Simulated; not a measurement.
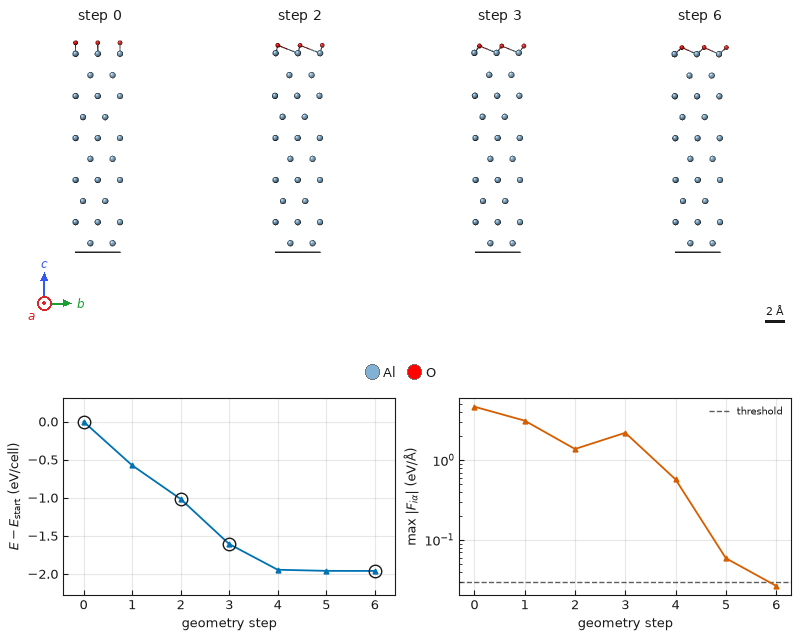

Frames of a constrained relaxation of a slab of composition Al₁₀O (cut from the P6_3/mmc phase), marked on the history of the run. The picture is a ball-and-stick view of the 2 × 2 repeat of the cell, outlined in the plane, without the vacuum, seen along the a axis.

Case: O put at a bridge Al-Al site. The slab is the (0 0 1) face of Al with O on it. 5 atoms are held fixed.

All numbers below come from an electronic-structure code, DFT PBEsol, scalar-relativistic, plane waves, PAW.

Input
```yaml
crystal:
  lattice:
    - [2.8362844919, 0.0, 0.0]
    - [-1.4181422459, 2.4562944223, 0.0]
    - [0.0, 0.0, 39.9748362738]
  atoms:
    - { symbol: Al, position: [0.3333333333, 0.6666666667, 0.2126337664] }
    - { symbol: Al, position: [0.0, 0.0, 0.2709338767] }
    - { symbol: Al, position: [0.6666666667, 0.3333333333, 0.329233987] }
    - { symbol: Al, position: [0.0, 0.0, 0.3875340974] }
    - { symbol: Al, position: [0.3333333333, 0.6666666667, 0.4458342076] }
    - { symbol: Al, position: [0.0, 0.0, 0.5035201778] }
    - { symbol: Al, position: [0.6666666667, 0.3333333333, 0.5614996803] }
    - { symbol: Al, position: [0.0, 0.0, 0.6197912003] }
    - { symbol: Al, position: [0.3333333333, 0.6666666667, 0.6776229419] }
    - { symbol: Al, position: [0.0, 0.0, 0.7366719068] }
    - { symbol: O, position: [0.5, 1.0, 0.7671911062] }
basis:
  ecutwfc: 420
kpoints:
  mp_grid: { grid: [12, 12, 1] }
hamiltonian:
  xc: pbesol
scf:
  occupations: { method: gaussian, width: 0.1 }
output:
  forces: true
  eigenvalues: true
  write_density: true
  write_potential: true
  elf: true
  volumetric_format: npy
relax:
  adjacent_minimum: "off"
  f_tol: 0.03
  max_steps: 70
  constraints: [{ sites: [0, 1, 2, 3, 4] }]
efield:
  axis: 3
  dipole_correction: true
  ramp_width: 0.04
```

Run as
```bash
dft run input.yaml --threads 1 --pin off --max-ram 2560MiB --backend cpu --events-out ev --progress --plain --runs-dir out
```

Question: What happens along the run?

Answer: The largest move is that of O11, 0.89 Å at 53° to the normal (−c side). Largest moves by element: O 0.89 Å, Al 0.12 Å. The lattice vectors keep their values. Among the contacts that change: Al10–O11 2.743 → 1.791 Å, Al10–O11 (another image) 1.871 → 1.793 Å. New near contacts form: Al10–O11 (2.74 → 1.79 Å). Among the angles between lasting bonds that change: Al10–O11–Al10 98.6° → 104.6°, O11–Al10–O11 98.6° → 104.6°. Over 6 geometry steps the energy falls by 1.960 eV per cell of the calculation. Largest force component left free by the constraints: 4.7 eV/Å at the start, 0.027 eV/Å at the end. Cost: 10 min on 1 thread of Arm Neoverse N1, on a shared host, peak memory 0.6 GiB. From step 0 to 2: O11 moves most (0.38 Å), energy −1.015 eV per cell of the calculation. From step 2 to 3: O11 moves most (0.20 Å), energy −0.591 eV per cell of the calculation. From step 3 to 6: O11 moves most (0.32 Å), energy −0.354 eV per cell of the calculation.

| step | E − E(0), meV/atom | largest force component, eV/Å |
| --- | --- | --- |
| 0 | 0.00 | 4.6708 |
| 1 | -52.08 | 3.1238 |
| 2 | -92.31 | 1.3791 |
| 3 | -146.01 | 2.2007 |
| 4 | -176.71 | 0.5733 |
| 5 | -178.05 | 0.0591 |
| 6 | -178.14 | 0.0266 |

Limits of the set-up: the periodic images lie only 2.8 Å apart, so the values are limited by the cell's size.
